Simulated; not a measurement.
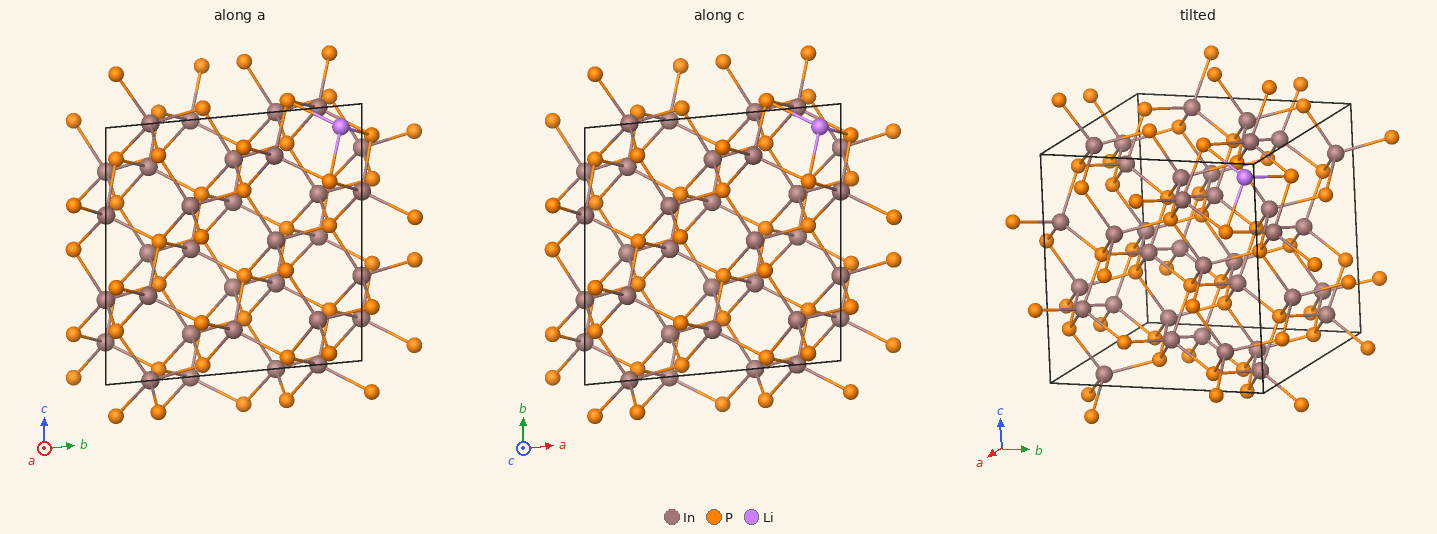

Ball-and-stick model, viewed along the a axis, along the c axis and slightly off an axis. Atoms at the boundary of the simulation cell (the box) are drawn once for each face, edge or corner they touch. Some neighbours outside the box are added. Cell: a = 10.884 Å, b = 10.884 Å, c = 10.884 Å, α = 84.04°, β = 84.04°, γ = 84.04°.

Describe the crystal.

- The material is LiIn$_{24}$P$_{24}$.
- The lattice is rhombohedral (trigonal R) and the space group R3 (No. 146).
- Cell content 1 Li, 24 In, 24 P; Z = 1.
- Each In atom has four P in a tetrahedral arrangement at about 2.5 to 2.6 Å around it. The neighbours of Li are three P in a trigonal pyramidal arrangement at about 2.6 Å.
- The coordination, counted out to bonding distance, is P 4 to 5 (mean 4.1).
- The bonds build a three-dimensional framework.

It goes back to a structure listed in the Materials Project, repeated into a supercell with a point defect put in. The atoms were relaxed in a fixed cell with DFT PBE, scalar-relativistic, plane waves, PAW.

Time and hardware: the PBE relaxation behind this (49 atoms in its input) took 3 min of wall time on 4 threads of Intel Xeon at 2.5 GHz (Skylake/Cascade Lake), with a peak memory of 3.3 GiB. The host was shared, so the time is rough. The program was a development build.
